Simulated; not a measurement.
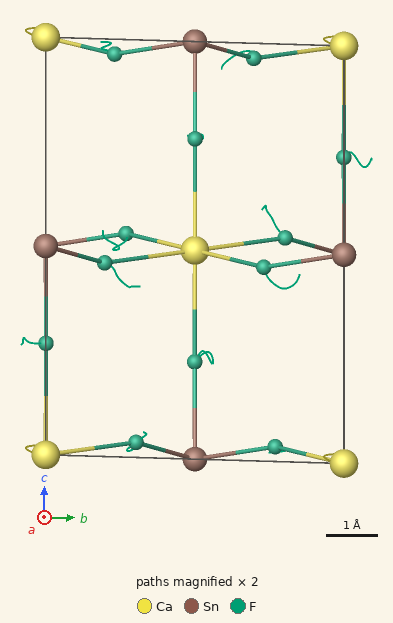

Molecular dynamics of a 16-atom cell of CaSnF₆ (set up in R-3), 124 fs long. Lines trace each atom's path, in the colour of its element; spheres stand at the starting positions. The excursions are magnified 2 times. Seen along the a axis in the simulation cell.

Theory: DFT PBE, scalar-relativistic, plane waves, PAW. Set-up: plane-wave cutoff 420 eV; k-point mesh 2 × 2 × 1; Fermi-Dirac smearing 0.0388 eV; volume 1.01 times that of the reference cell; constant energy (NVE); velocities drawn for 450 K; time step 1 fs.

Describe the motion.

Answer. In the second half of the run the atoms are, in the root-mean-square, this far from where they began (common drift taken out): F 0.29 Å, Ca 0.14 Å, Sn 0.06 Å. The run lasts only 124 fs, too short to tell vibration from diffusion. Over the second half the temperature averages 228 K (spread ±53 K). The potential energy in the second half lies on average 26.9 meV per atom above the first frame. The mean pressure there is 0.6 GPa. The total energy stays between 0 and 0.035 meV per atom of its start. A straight-line fit has a slope that amounts to +0.0028 meV per atom over 124 fs (under 0.1 % of the mean kinetic energy), and the ripple about it is under 0.1 % of the kinetic energy's fluctuation. With a drift under 2 % and a ripple under 7 %, the integration is accurate.

The PBE dynamics run behind this (16 atoms in its input) needed 59 s of wall time on 4 threads (processor not recorded). Launch command: `dft run input.yaml --threads 4 --pin off --max-ram 5120MiB --backend cpu --events-out ev --progress --plain --runs-dir out`. The program was a development build.
